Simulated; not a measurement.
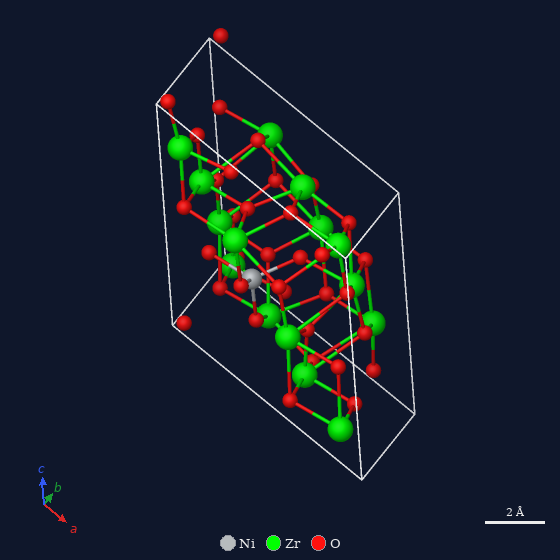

This ball-and-stick model is shown slightly off an axis. The wireframe shows the supercell. The host is ZrO2, in a cell of 48 sites, and the cell is neutral.

What kind of defect was put in?

Answer. Nickel on a zirconium site (a substitutional impurity). It is bonded to four O in a distorted tetrahedral arrangement at about 1.8 Å. Not all metal-metal contacts are counted.

Method used: unnamed code, DFT PBE, scalar-relativistic, plane waves, PAW. It ran with plane-wave cutoff 420 eV, k-point mesh 2×2×2, Gaussian smearing of 0.01 eV, collinear spins.

Is there a net moment in the defective cell?

Answer. Yes, 2.0 μB in the cell.

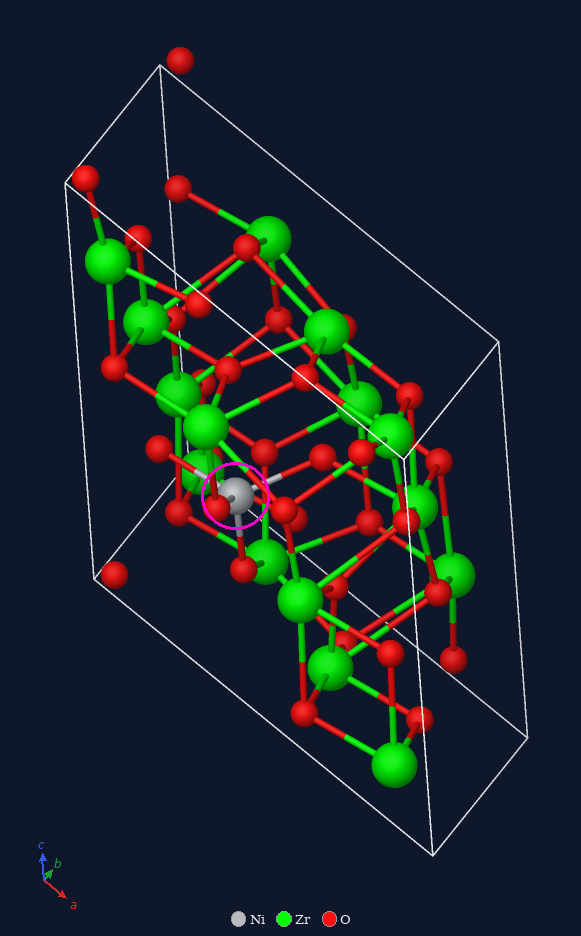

The same cell with a ring at the defect's site.

The atoms were relaxed in the host's cell with the program, DFT PBE, scalar-relativistic, plane waves, PAW.

Time and hardware: a run of the PBE relaxation behind this (48 atoms in its input) took 11 min (wall time) on 4 threads of Arm Neoverse V1, with a peak memory of 3 GiB. The machine was shared, and the program was a development build.
